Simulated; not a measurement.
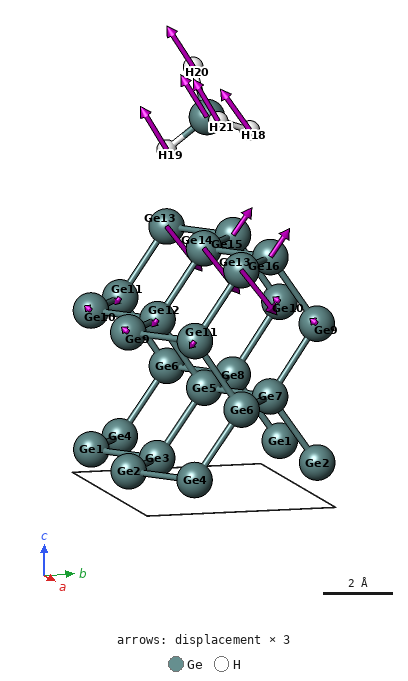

A constrained relaxation of a slab of composition Ge₁₇H₄ (cut from the Fd-3m phase). The starting structure is drawn; purple arrows show the displacements, 3 times their true length.

Style: ball-and-stick. Shown: the cell of the calculation, outlined in the plane, without the vacuum (origin shifted), slightly off an axis.

Case: 1 GeH4 a cell, tilted, over a top Ge site. The slab is the (1 1 0) face of Ge with GeH4 on it. 8 atoms are held fixed.

Method: DFT PBE+D3(BJ), scalar-relativistic, plane waves, PAW. Set-up: plane-wave cutoff 420 eV; k-point mesh 3 × 4 × 1; occupations gaussian; smearing width 0.1 eV; no spin polarisation; dipole correction; atoms relaxed in a fixed cell; force threshold 0.04 eV/Å; at most 100 steps.

What happened in the run?

Answer. The largest moves, 0.59 Å, are those of Ge atoms. By element the largest moves are Ge 0.59 Å, H 0.51 Å. The lattice vectors keep their values. Some distances before and after: Ge–Ge 2.468 → 2.520 Å, Ge–Ge 2.519 → 2.490 Å, Ge–Ge 2.478 → 2.498 Å, Ge–H 1.550 → 1.535 Å. Among the angles between lasting bonds that change: Ge–Ge–Ge 109.3° → 88.0°, Ge–Ge–Ge 109.3° → 125.8°, Ge–Ge–Ge 109.3° → 125.3°. After 10 accepted moves (11 points after the start) the energy has fallen by 0.389 eV per cell of the calculation. Largest force component left free by the constraints: 0.43 eV/Å at the start, 0.021 eV/Å at the end. The line search rejected the trial step at point 6 of the run, counted from 0. Cost: 4 min on 4 threads of Intel(R) Xeon(R) 6975P-C (Granite Rapids), on a shared host, peak memory 3.6 GiB.

Limits of the set-up: the periodic images lie only 5.7 Å apart, so the values are limited by the cell's size.
